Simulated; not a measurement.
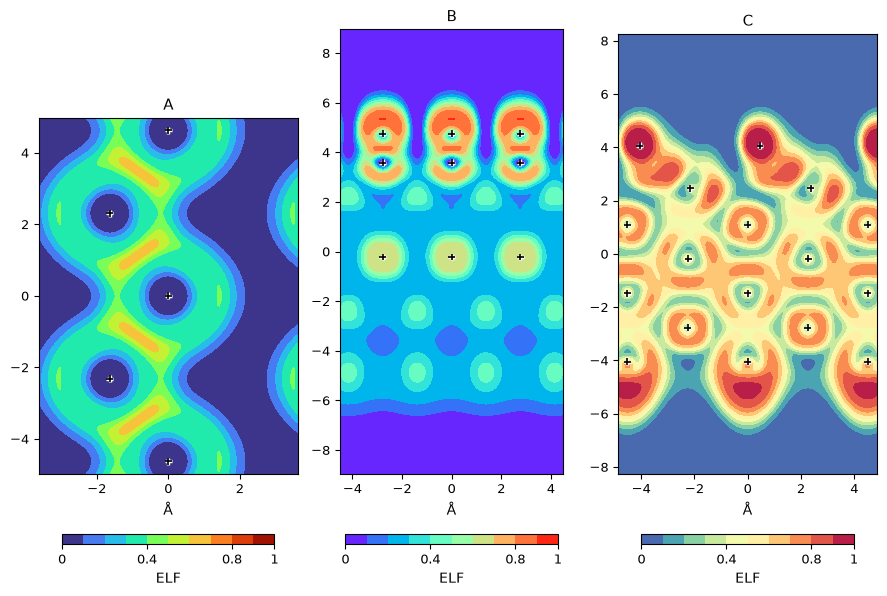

The ELF of 3 systems, each on a plane through atoms (crosses mark nuclei in the plane).

Computed with DFT PBEsol, scalar-relativistic, plane waves, PAW.

System 1: Pt$_{4}$CO (slab), the (11̄0) plane of the calculation cell, a cut from vacuum to vacuum. 

```yaml
crystal:
  lattice:
    - [2.77049, 0.00000, 0.00000]
    - [-1.38524, 2.39931, 0.00000]
    - [0.00000, 0.00000, 26.93628]
  atoms:
    - { symbol: Pt, position: [0.66667, 0.33333, 0.31556] }
    - { symbol: Pt, position: [0.33333, 0.66667, 0.39954] }
    - { symbol: Pt, position: [0.00000, 0.00000, 0.48412] }
    - { symbol: Pt, position: [0.66667, 0.33333, 0.57327] }
    - { symbol: C, position: [0.00000, 0.00000, 0.62526] }
    - { symbol: O, position: [0.00000, 0.00000, 0.66868] }
```

System 2: Si$_{4}$Mo$_{2}$HN (slab), the (110) plane of the calculation cell, a cut from vacuum to vacuum. Relaxed with some atoms or directions held in place (force components of up to 0.6 eV/Å remain); computed without spin polarisation.

System 3: Sn, the (110) plane of the conventional cell. Space group Fd-3m.

Question: Which map belongs to which system?

Answer: Panel A is system 3, Sn: the plane holds Sn. Sn–Sn (2.83 Å): the ELF peaks at about 0.65 between the atoms. Panel B is system 1, Pt$_{4}$CO: the plane holds Pt, C and O. C–O (1.17 Å): the ELF peaks at about 0.85 between the atoms. Panel C is system 2, Si$_{4}$Mo$_{2}$HN: the plane holds Si, Mo and H.

Wall times: PBEsol cell relaxation (2 atoms), 22 s on one thread of Intel Xeon Platinum 8375C (Ice Lake); PBEsol relaxation (2 runs, 6 to 8 atoms), 27 s to 3 min each on 2 threads of Intel Xeon 6975P-C (Granite Rapids). The times give a sense of scale, and aren't a controlled comparison. The hosts were shared, so the times are rough. The program was a development build.
